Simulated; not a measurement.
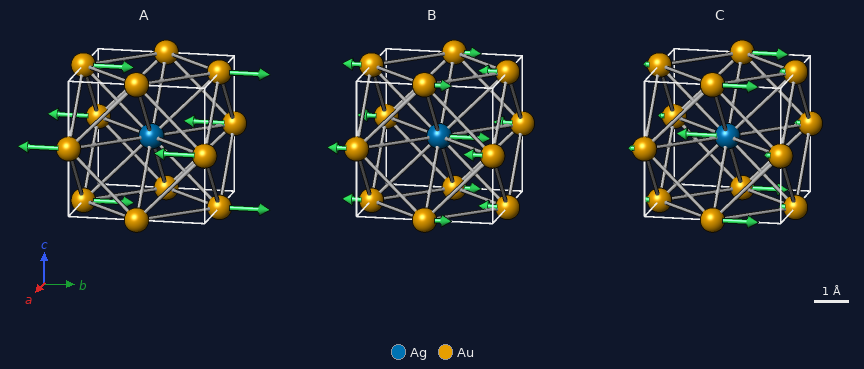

Modes of a crystal of AgAu3 at 0.98 times its rest volume, space group Pm-3m (No. 221), at the zone centre (one member of each degenerate set). The green arrows are the displacements of the atoms (eigenvector over the root of the mass), of arbitrary overall length and sign. A ball-and-stick model of the cell of the calculation, seen slightly off an axis.

Method: DFT PBE, scalar-relativistic, plane waves, PAW.

The frequencies depend somewhat on the k-mesh and the smearing.

**Give the symmetry species and the selection rules of each.**

A is T₂u, silent by symmetry (neither infrared- nor Raman-active) (84 cm⁻¹). B is T₁u, infrared-active by symmetry (152 cm⁻¹). C is T₁u, infrared-active by symmetry (96 cm⁻¹). The crystal has a centre of inversion, so no mode is both. In a metal the free carriers screen the infrared response.

The PBE phonon run behind this took 11 min of wall time on 2 threads of Arm Neoverse V1, with a peak memory of 1.8 GiB. The host was shared with other jobs. The program was a development build.
